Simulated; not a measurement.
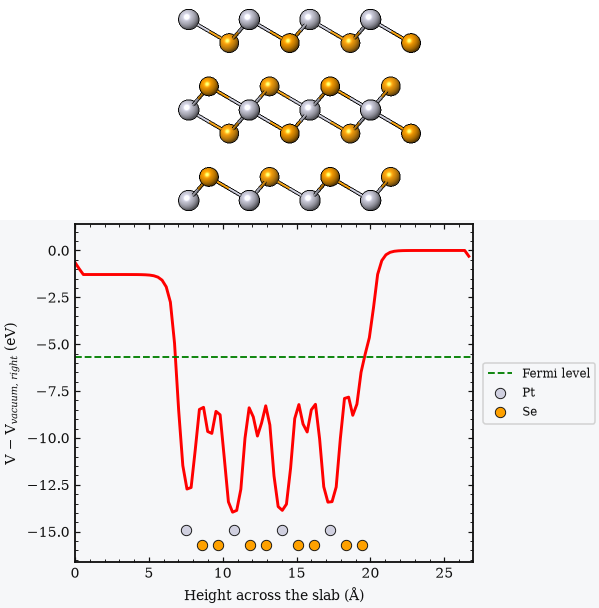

What does the plot show?

Plane-averaged electrostatic potential energy of an electron across the slab; circles at the bottom mark the heights of the atoms. The structure is drawn too. System: a (100) slab cut from PtSe₂ (P-3m1), unrelaxed, ended by Se above and Pt below, 12 atoms in the cell. Method: DFT PBEsol, scalar-relativistic, plane waves, PAW, no spin polarisation, 9×7×1 k mesh.

The work function is 5.67 eV at the right face and 4.38 eV at the left. The vacuum level is 1.28 eV higher at the right than at the left, so the slab carries a dipole along its normal; the ramp in the vacuum, at or near the edge of the plot, is the dipole correction that keeps each side flat. The outermost atoms are 11.9 Å apart, which leaves 15.0 Å of vacuum in a cell 26.9 Å high.

The atoms aren't at rest in this cell (largest force 2.2 eV/Å), so the relaxed material can differ. Spin-orbit coupling is left out, which matters for Pt.

Time and hardware: the PBEsol single point behind this (12 atoms in its input) needed 3.9 min of wall time on one thread of Arm Neoverse V2, with a peak memory of 1.2 GiB. The host was shared with other jobs. The program was a development build.
